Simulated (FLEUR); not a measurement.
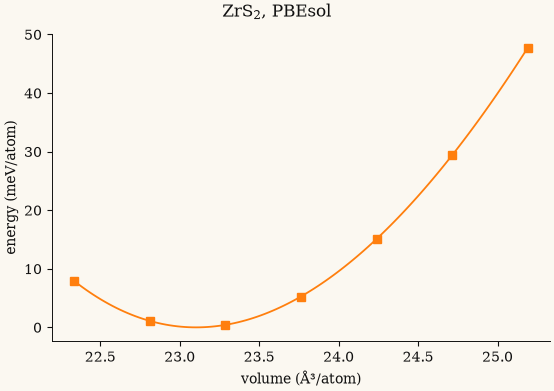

The picture above shows the energy against volume for ZrS₂, space group P-3m1 (No. 164).

The given structure:
```xyz
3
Lattice="3.6914 0.0000 0.0000 -1.8457 3.1968 0.0000 0.0000 0.0000 6.0411" Properties=species:S:1:pos:R:3 pbc="T T T"
Zr    0.0000    0.0000    0.0000
S     0.0000    2.1312    1.4372
S     1.8457    1.0656    4.6038
```

Method: all-electron LAPW DFT, no spin polarisation; energies at scaled volumes of the given cell, shape and fractions fixed, counted from the fit's minimum, third-order Birch-Murnaghan fit (FLEUR MaX-R8.1 (later development tree)). Level: PBEsol.

k mesh 8×8×5; occupations Fermi–Dirac; smearing width 0.05 eV; potentials all electron; program settings basis FLAPW, kmax 5.24 1/bohr.

This calculation gives: equilibrium volume 23.10 Å³/atom and bulk modulus 94.0 GPa.

Now Zr is replaced by Ti on all its sites, which gives TiS₂ in the same structure. Predict the effect.

The equilibrium volume falls from 23.10 to 18.45 Å³/atom (−20 %) and the bulk modulus rises from 94.0 to 104.3 GPa (+11 %).

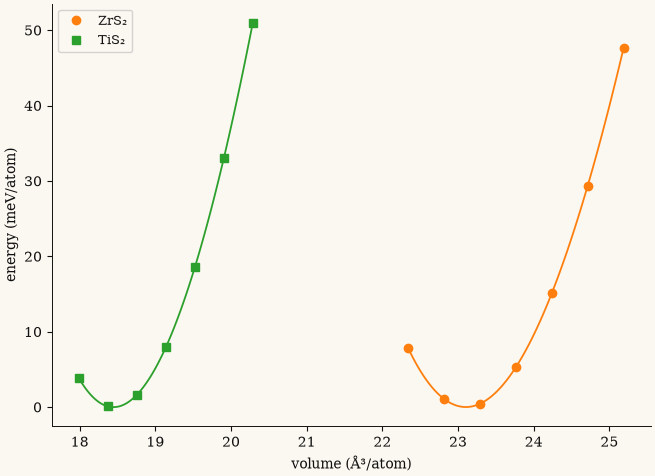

The two results together.

For both, limits of the calculation: the atomic fractions, and in a volume scan the shape, are frozen while scaling, which makes layered, chain and framework solids too stiff.

V0 and the bulk modulus come from third-order Birch–Murnaghan fits.
